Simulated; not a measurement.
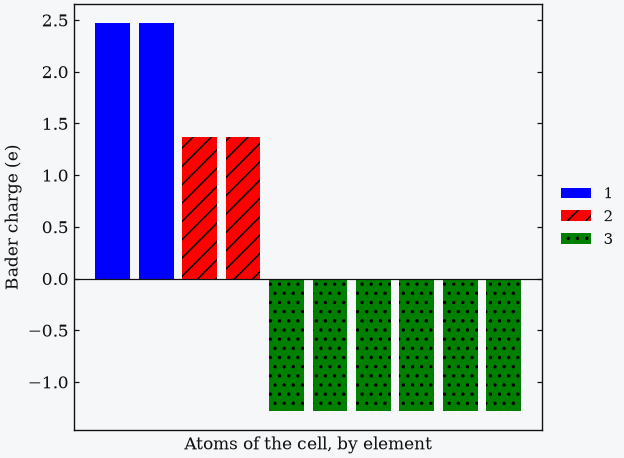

Bader charges of the atoms (positive: electrons lost).

Structure: TiPbO3, space group Pm-3m (No. 221), 10 atoms in the cell, a database entry, rescaled.

Computed with an electronic-structure code: DFT with PBE, PAW plane waves, Ueff = 6.61 eV on Ti d, spin-polarised, 4×4×6 k mesh, 420 eV cutoff, cold smearing of 0.089 eV.

Question: Which number is which element?

Answer: 1 is Ti; 2 is Pb; 3 is O. The Bader charges are Ti +2.47 e, Pb +1.37 e and O −1.28 e.

The run started without moments. Spin-orbit coupling is left out, which matters for Pb.

Timing: the run behind this (10 atoms in its input) needed 34 s on 2 threads (processor not recorded). The program was a development build.
